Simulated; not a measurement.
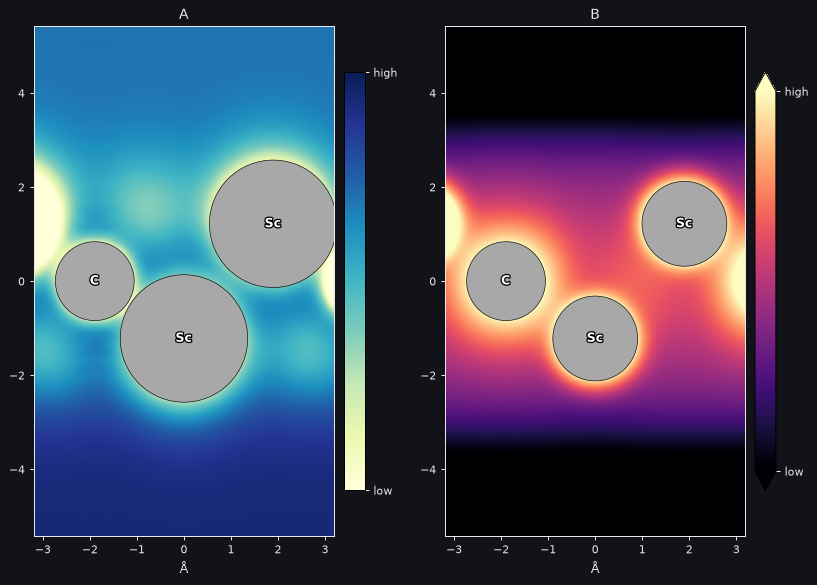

Sc2C (slab): 2 fields on the (110) plane of the calculation cell, a cut from vacuum to vacuum, with unlabelled colour scales. Grey discs cover the atomic cores.

These are results of DFT PBE+D3(BJ), scalar-relativistic, plane waves, PAW, not measurements.

### The panels show electrostatic potential energy of an electron and valence pseudo-density in some order. Assign them.

Panel A: electrostatic potential energy of an electron (low next to the atoms, rising into the space between them). Panel B: valence pseudo-density.

The PBE+D3(BJ) single point behind this (3 atoms in its input) took 30 s on one thread (processor not recorded). The program was a development build.
